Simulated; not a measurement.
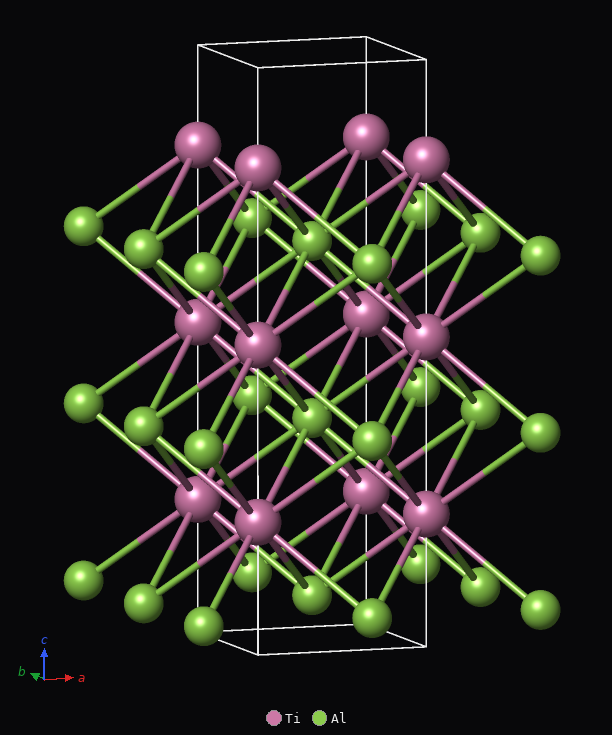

Ball-and-stick representation of a periodic structure, projected from a general direction. The conventional unit cell is drawn as a box. The bonded neighbours beyond the faces are included.

TiAl, space group P4mm (No. 99), a = 3.17 Å, b = 3.17 Å, c = 10.51 Å, α = 90.00°, β = 90.00°, γ = 90.00°.

Method: DFT r2SCAN, scalar-relativistic, plane waves, PAW; a 500 eV plane-wave basis, k-points about 0.10 Å⁻¹ apart, Gaussian smearing of 0.15 eV, no spin polarisation.

Is it conducting or gapped at this level?

No gap: in this calculation bands cross the Fermi level.

Under what pressure is the structure?

The computed pressure is -5.0 GPa (stretched: it would shrink). The stress isn't hydrostatic: its largest component is 6.2 GPa in size.

The model was built from a structure listed in the Materials Project. The crystal was then opened or pressed together across a cut. An electronic-structure calculation with the program was run on it.

At this level of theory the cell isn't at rest (stretched, at -5 GPa and forces up to 1.2 eV/Å), so its distances can differ from those at equilibrium, the more so the softer the solid.

Cost: the r2SCAN single point behind this (6 atoms in its input) needed 1.9 min of wall time on 2 threads of Intel Xeon Platinum 8259CL (Skylake/Cascade Lake), with a peak memory of 1 GiB. Command: `dft run input.yaml --threads 2 --pin off --max-ram 5120MiB --backend cpu --events-out ev --progress --plain --runs-dir out`. The host was shared, so the time is rough. The program was a development build.
